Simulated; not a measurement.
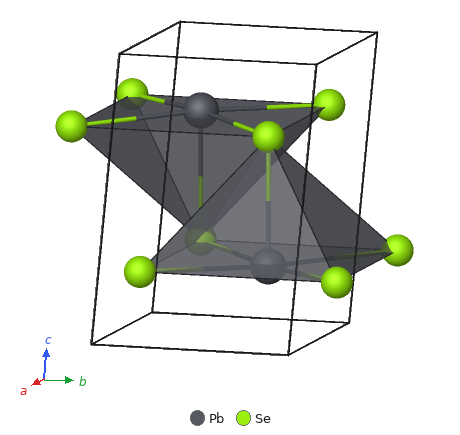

An orthographic polyhedral view of the structure, slightly off an axis. The conventional unit cell is drawn as a box. Some atoms of the next cells are drawn as well.

PbSe, space group P2_1/m (No. 11), a = 4.28 Å, b = 4.43 Å, c = 6.31 Å, α = 90.00°, β = 108.26°, γ = 90.00°.

Computed with DFT, PBE, plane waves, PAW. Settings: an energy cutoff of 420 eV, k-points about 0.26 Å⁻¹ apart, Fermi-Dirac smearing of 0.02 eV, no spin polarisation.

> Is the electronic structure metallic or gapped?

A semiconductor at this level, with a gap of 0.82 eV, indirect; the smallest direct gap is 0.83 eV.

> Would the cell expand or shrink if it could?

The computed pressure is 2.1 GPa (compressed: it would expand).

Origin of the cell: a structure listed in the Materials Project. The cell was then strained or its atoms displaced on purpose. A calculation with the program used it as input.

The PBE single point behind this (4 atoms in its input) took 6.1 s of wall time on 4 threads of Arm Neoverse V1, with a peak memory of 0.58 GiB. The host was shared, and the program was a development build.
